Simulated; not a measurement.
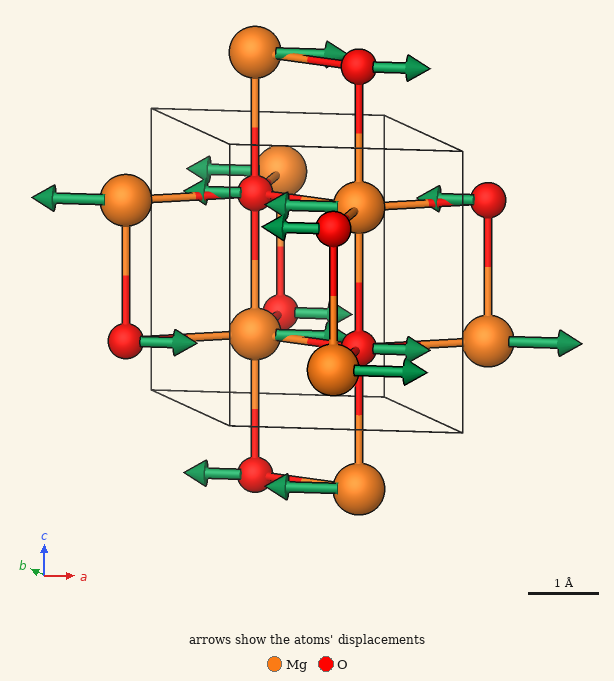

The lowest optical mode of a crystal of MgO relaxed at 7 GPa, space group P6₃/mmc (No. 194), at the zone centre. The green arrows are the displacements of the atoms (eigenvector over the root of the mass), of arbitrary overall length and sign. The picture is a ball-and-stick view of the cell of the calculation, seen slightly off an axis.

All numbers below come from DFT PBEsol, scalar-relativistic, plane waves, PAW.

Input
```yaml
crystal:
  lattice:
    - [3.4353081984, 0.0, 0.0]
    - [-1.7176540992, 2.9750641697, 0.0]
    - [0.0, 0.0, 4.1325902751]
  atoms:
    - { symbol: Mg, position: [0.6666666667, 0.3333333333, 0.75] }
    - { symbol: Mg, position: [0.3333333333, 0.6666666667, 0.25] }
    - { symbol: O, position: [0.6666666667, 0.3333333333, 0.25] }
    - { symbol: O, position: [0.3333333333, 0.6666666667, 0.75] }
basis:
  ecutwfc: 420
kpoints:
  mp_grid: { grid: [12, 12, 6] }
hamiltonian:
  xc: pbesol
scf:
  occupations: { method: fixed }
output:
  eigenvalues: true
phonons:
  method: dfpt
  dielectric: true
  rigid_motions: translations
  eigenvectors: true
```

Launched with:
```bash
dft run input.yaml --threads 1 --pin off --max-ram 3072MiB --backend cpu --events-out ev --progress --plain --runs-dir out
```

Frequencies are those without the non-analytic (LO–TO) term.

> Is the structure stable against all modes at this point?

Yes: this softest mode has a real frequency, and so have all others here. That speaks for this wave vector alone: the rest of the zone isn't judged here. This is the E₂g mode (doubly degenerate; one member of the set is drawn) at 294 cm⁻¹, the lowest optical level, Raman-active by symmetry. All motion is along a; atoms of one kind move against one another, with no net shift of any sublattice; it mainly bends the Mg–O bonds; the kinetic energy is shared as Mg 71 %, O 29 %.

Cost: the PBEsol phonon run behind this needed 3.7 min of wall time on one thread of Arm Neoverse V1, with a peak memory of 1.2 GiB. The host was shared, so the time is rough. The program was a development build.
